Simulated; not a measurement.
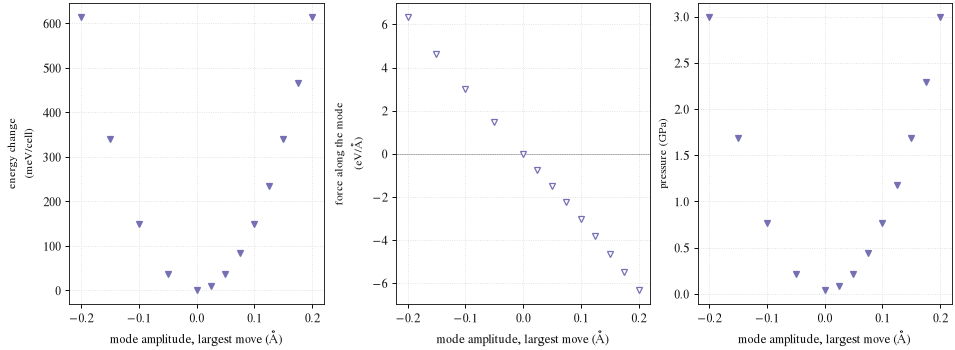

How it was computed, with an electronic-structure code: a normal mode of the cell frozen into a crystal at growing amplitude, by plane-wave density functional theory with PAW datasets, free energies less that of the undisturbed cell, pressure positive in compression; scalar-relativistic. Level: r2SCAN, no spin polarisation.

- wave cutoff: 500 eV
- k mesh: 12×10×10
- occupations: Gaussian
- smearing width: 0.15 eV
- k shift: (0, 0, 0) (mesh steps)
- start: relaxed

Starting cell:
```yaml
crystal:
  lattice:
    - [4.08803, 0.00000, 0.00000]
    - [0.00000, 4.08803, 2.85133]
    - [0.00000, -4.08803, 2.85133]
  atoms:
    - { symbol: Al, position: [0.50000, 0.75000, 0.75000] }
    - { symbol: Al, position: [0.50000, 0.25000, 0.25000] }
    - { symbol: Al, position: [0.00000, 0.50000, 0.00000] }
    - { symbol: Al, position: [0.00000, 0.00000, 0.50000] }
    - { symbol: Cu, position: [0.00000, 0.50000, 0.50000] }
    - { symbol: Cu, position: [0.00000, 0.00000, 0.00000] }
```

Displacement pattern for amplitude 1 (x, y, z for each atom, in the order of the cell):
```csv
atom,x,y,z
Al1,0.00,0.00,0.00
Al2,0.00,0.00,0.00
Al3,0.00,-1.00,0.00
Al4,0.00,1.00,0.00
Cu5,0.00,0.00,-0.27
Cu6,0.00,0.00,0.27
```

**Figure.** Energy change, force along the mode and pressure against mode amplitude for Al₂Cu, space group P4/mmm (No. 123).

The points at mode amplitude −0.15, −0.05, 0.1 and 0.2 follow from computed ones by symmetry.

The energy rises on both sides of the starting structure, which is therefore the lowest of these points. The energy change is 614.4 meV/cell at mode amplitude −0.200 Å and 614.4 meV/cell at 0.200 Å; the lowest computed point is at mode amplitude 0.000 Å (0.0 meV/cell). The force along the mode falls from 6.3 eV/Å at mode amplitude −0.200 Å to −6.3 eV/Å at 0.200 Å, and changes sign near 0.000 Å. The pressure goes from 2.995 GPa at mode amplitude −0.200 Å to 2.995 GPa at 0.200 Å, not monotonically, with a low of 0.037 GPa at 0.000 Å. The harmonic force constant k (E = k x²/2 near the start) is 29.8 eV/Å².

Cost: 9 of the runs behind this (r2SCAN single point; inputs of 6 atoms) took 12 to 15 s of wall time each (median 13 s), on 2 threads of AMD EPYC 9R45 (Zen 5). Launch command: `dft run input.yaml --threads 2 --pin off --max-ram 5120MiB --backend cpu --events-out ev --progress --plain --runs-dir out`. The hosts were shared, so the times are rough. The program was a development build.
